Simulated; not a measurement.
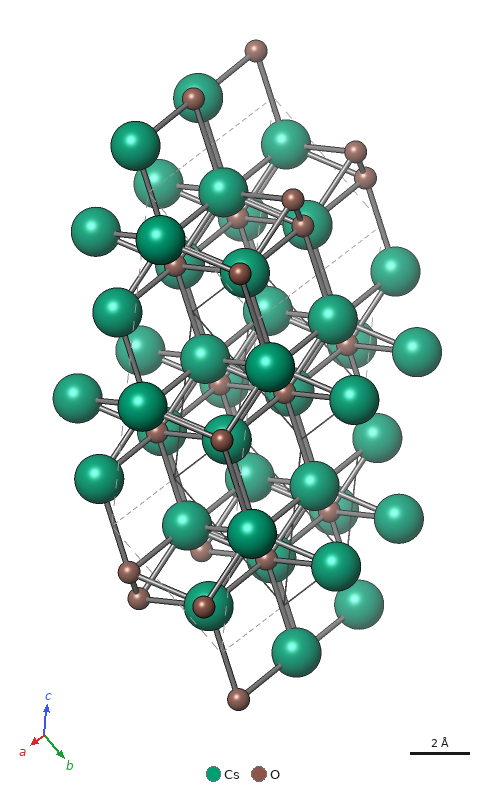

A ball-and-stick rendering, viewed slightly off an axis. Solid lines give the simulation cell, repeated here 2×1×2 times. Bonded neighbours in the next cells are drawn too.

The input file of the run:
```yaml
crystal:
  lattice:
    - [-2.2807413792, 3.4115412949, 3.9889081561]
    - [2.2807413792, -3.4115412949, 3.9889081561]
    - [2.2807413792, 3.4115412949, -3.9889081561]
  atoms:
    - { symbol: Cs, position: [0.2695452076, 0.2695452076, 0.0] }
    - { symbol: Cs, position: [0.7304547924, 0.7304547924, 0.0] }
    - { symbol: O, position: [0.6103039233, 0.0, 0.6103039233] }
    - { symbol: O, position: [0.3896960767, 0.0, 0.3896960767] }
kpoints:
  mp_grid: { grid: [8, 8, 8] }
  band_path:
    path:
      - [0.0, 0.0, 0.0]
      - [0.5, 0.5, -0.5]
      - [0.3317304742, 0.6682695258, -0.3317304742]
      - [-0.3317304742, 0.3317304742, 0.3317304742]
      - [0.4328660989, -0.4328660989, 0.4328660989]
      - [0.5671339011, 0.4328660989, -0.4328660989]
      - [0.0, 0.5, 0.0]
      - [0.25, 0.25, 0.25]
      - [0.5, 0.0, 0.0]
      - [0.0865732198, -0.0865732198, 0.0865732198]
      - [-0.067708, 0.067708, -0.067708]
    npoints: 1
hamiltonian:
  xc: pbe
scf:
  occupations: { method: fermi_dirac, width: 0.02 }
  n_extra_bands: 5
output:
  forces: true
  stress: true
  eigenvalues: true
```
Run as:
```sh
dft run input.yaml --threads 4 --pin off --max-ram 4608MiB --backend cpu --events-out ev --progress --plain --runs-dir out
```

Results below were computed with DFT, PBE, plane waves, PAW; the settings were a 420 eV plane-wave basis, 8×8×8 k-mesh, Fermi-Dirac smearing of 0.02 eV, no spin polarisation.

Is it conducting or gapped at this level?

A semiconductor at this level, with a gap of 1.38 eV, indirect, though the smallest direct gap is only 6 meV larger.

What pressure does the calculation give for this cell?

The computed pressure is -1.5 GPa (stretched: it would shrink). The stress isn't hydrostatic: its largest component is 2.0 GPa in size.

Source of the structure: a structure listed in the Materials Project. The cell was then strained or its atoms displaced on purpose. It went into a calculation with the program.

The PBE single point behind this (4 atoms in its input) needed 4.9 s (wall time) on 4 threads of Arm Neoverse V1, with a peak memory of 0.53 GiB. The host was shared, and the program was a development build.
